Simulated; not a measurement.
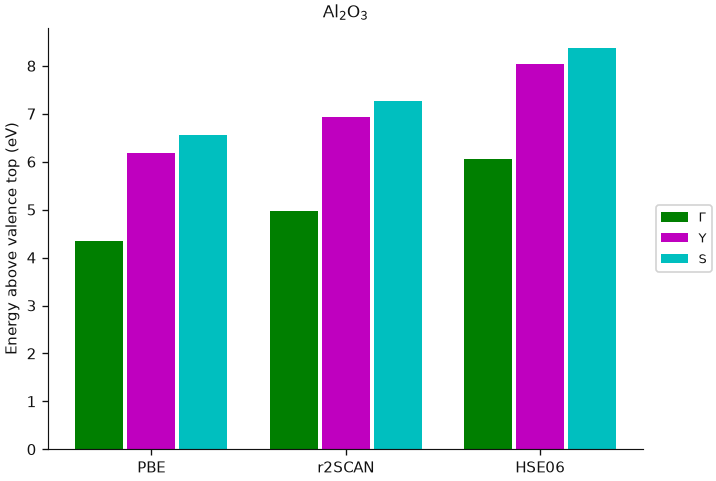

Lowest conduction level at each named k point, counted from the valence-band top at Γ, by several methods on one cell of Al$_{2}$O$_{3}$, space group Cmc2_1, 10 atoms in the primitive cell, relaxed with r2SCAN; a = 5.56 Å, b = 5.56 Å, c = 4.93 Å, α = 90.00°, β = 90.00°, γ = 59.35°. All runs are without spin-orbit coupling and carry no moments. In reduced coordinates of the cell that was run, Y is (−0.5, −0.5, 0) and S is (0, −0.5, 0). The cell is at 4 GPa in PBE.

```csv
method,program,Γ (eV),Y (eV),S (eV)
PBE,unnamed code,4.35,6.19,6.55
r2SCAN,unnamed code,4.97,6.94,7.26
HSE06,unnamed code,6.06,8.04,8.38
```

### One method is left out: PBE0. Predict its row. It was run as: PBE0, built-in PAW set, 6×6×6 k mesh, 420 eV cutoff, fixed occupations.

PBE0 keeps the long-range exact exchange that HSE06 screens off, so it lies above HSE06, here by 0.76 eV at Γ. PBE0 gives 6.82 eV at Γ, 8.81 eV at Y and 9.14 eV at S, which is +2.47 eV from PBE at Γ.

### Does PBE0 shift these levels rigidly from PBE?

The shifts are +2.47 eV at Γ, +2.62 eV at Y and +2.59 eV at S, and at points that aren't plotted +2.57 eV (Z), +2.64 eV (R), +2.66 eV (T), +2.65 eV (X) and +2.66 eV (A): over the named points that both runs hold, a spread of 0.19 eV on a mean of 2.61 eV, so one shift describes them well.

### How do the methods rank at Γ?

From low to high: PBE 4.35, r2SCAN 4.97, HSE06 6.06, PBE0 6.82 eV.

Settings. PBE: built-in PAW set, 6×6×6 k mesh, 420 eV cutoff, Fermi-Dirac smearing of 0.02 eV. r2SCAN: built-in PAW set, 6×6×6 k mesh, 500 eV cutoff, fixed occupations. HSE06: built-in PAW set, 6×6×6 k mesh, 420 eV cutoff, fixed occupations.

The usual form of Al2O3 is corundum. r2SCAN, HSE06 and PBE0: the PAW data sets were made with another functional. LDA, GGA and most meta-GGA functionals understate gaps. In reduced coordinates of the cell that was run, Z is (0, 0, −0.5), R is (0, −0.5, −0.5), T is (−0.5, −0.5, −0.5), X is (0.331, −0.331, 0) and A is (0.331, −0.331, −0.5).

Wall times with 10 atoms in the input: PBE band structure, 13 s; r2SCAN single point, 14 s; PBE0 single point, 5.1 min; HSE06 single point, 5.6 min. They ran on 4 threads of Arm Neoverse V1. Launch command: `dft run input.yaml --threads 4 --pin off --max-ram 6451MiB --backend cpu --events-out ev --progress --plain --runs-dir out`. The times give a sense of scale, and aren't a controlled comparison. The hosts were shared with other jobs. The program was a development build.
